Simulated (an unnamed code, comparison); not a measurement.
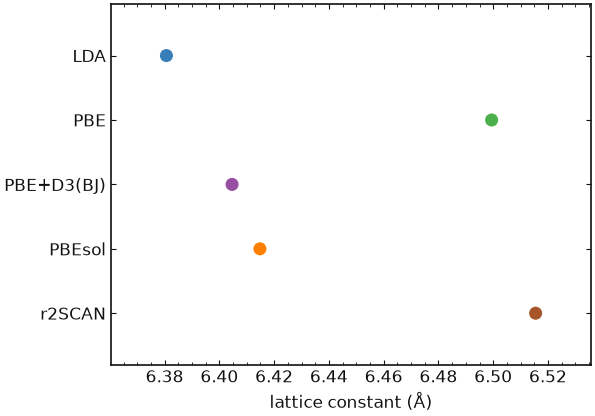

The plot gives the lattice constant a (Pnma, standard setting) of ZrP₂, space group Pnma (No. 62) by several levels of theory; the measured value is left out.

Computed with the unnamed code: density functional and related methods for the ideal system with static nuclei, beside a published experiment.

The measurement: powder XRD; crystals grown by chemical vapour transport with iodine.

Settings: LDA: 420 eV, k mesh 6×10×4, own relaxed cell; PBE: 420 eV, k mesh 6×10×4, own relaxed cell; PBE+D3(BJ): 420 eV, k mesh 6×10×4, own relaxed cell; PBEsol: 420 eV, k mesh 6×10×4, own relaxed cell; r2SCAN: 500 eV, k mesh 6×10×4, own relaxed cell.

### What does the experiment give, and which level comes nearest?

The measured value is 6.4933 ± 0.0002 Å. Nearest: PBE. From nearest to farthest: PBE 6.499 (+0.1 %); r2SCAN 6.515 (+0.3 %); PBEsol 6.415 (−1.2 %); PBE+D3(BJ) 6.405 (−1.4 %); LDA 6.381 (−1.7 %) (values in Å). The measurement lies within the span of the levels: LDA falls short and PBE overshoots, the usual pattern of over- and underbinding.

Keep in mind: about the measurement and the calculation: same cell length in the same Pnma setting; measured presumably at room temperature, computed for static nuclei.

Timing: 6 of the runs behind this (unnamed code; inputs of 12 atoms) needed 25 s to 14 min of wall time each (median 8 min), on 4 threads of Intel Xeon at 2.5 GHz (Skylake/Cascade Lake). For example: PBE single point, 25 s; PBE cell relaxation, 7.8 min; PBE+D3(BJ) cell relaxation, 8.2 min; r2SCAN cell relaxation, 14 min. Each time covers all that its run computed. The hosts were shared, and the unnamed code was a development build.
